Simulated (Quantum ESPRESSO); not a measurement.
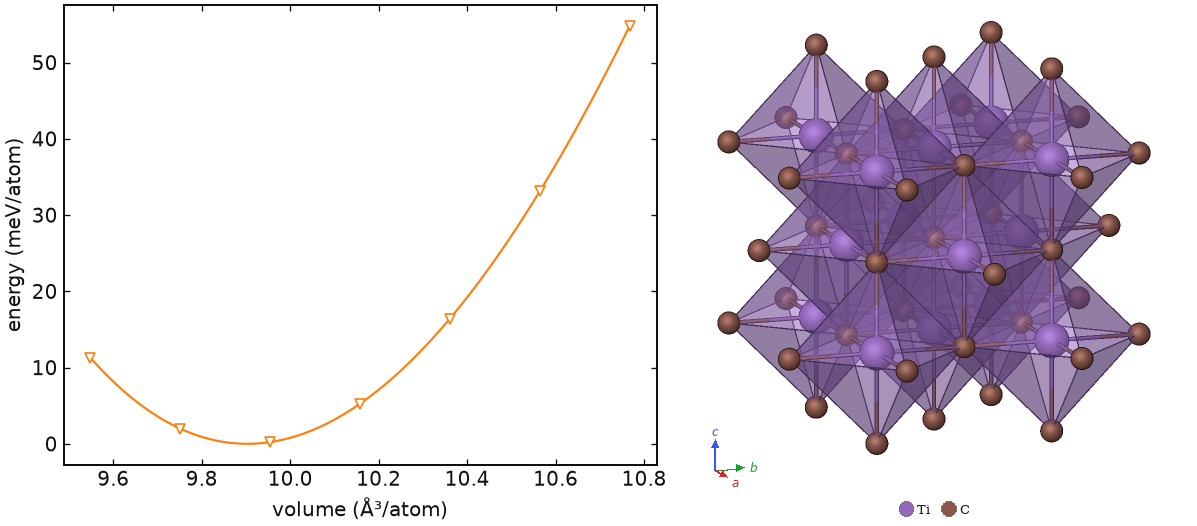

The picture above shows the energy against volume for TiC, space group Fm-3m (No. 225). The conventional cell is drawn beside the plot.

The given structure:
```yaml
crystal:
  lattice:
    - [0.00000, 2.16572, 2.16572]
    - [2.16572, 0.00000, 2.16572]
    - [2.16572, 2.16572, 0.00000]
  atoms:
    - { symbol: Ti, position: [0.00000, 0.00000, 0.00000] }
    - { symbol: C, position: [0.50000, 0.50000, 0.50000] }
```

Calculation (Quantum ESPRESSO 7.5): plane-wave DFT, no spin polarisation; energies at scaled volumes of the given cell, shape and fractions fixed, counted from the fit's minimum, third-order Birch-Murnaghan fit. Level: PBEsol.

```
       setting                                value
        k mesh                             11×11×11
   occupations                          Fermi–Dirac
smearing width                              0.05 eV
    potentials  PseudoDojo 0.4.1 SR PBEsol standard
   wave cutoff                              1143 eV
density cutoff                              4572 eV
```

This calculation gives: equilibrium volume 9.90 Å³/atom and bulk modulus 268 GPa.

Now Ti is replaced by Ta on all its sites, which gives TaC in the same structure. The second calculation uses wave cutoff 1115.667 eV and k mesh 10×10×10. Predict the effect.

The equilibrium volume rises from 9.90 to 10.93 Å³/atom (+10 %) and the bulk modulus rises from 268 to 343 GPa (+28 %).

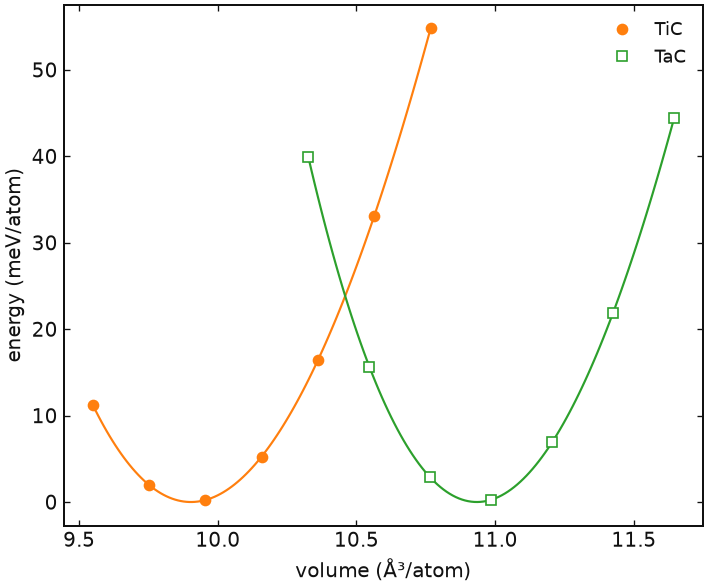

The two results together.

V0 and the bulk modulus come from third-order Birch–Murnaghan fits.

Run times: of two timed runs behind this (PBEsol equation of state; inputs of 2 atoms), the shorter needed 2.3 min of wall time and the longer 2.6 min, on one thread of Arm Neoverse V2. Launch command: `OMP_NUM_THREADS=1 pw.x -in pw.in > pw.out`. The hosts were shared, so the times are rough.
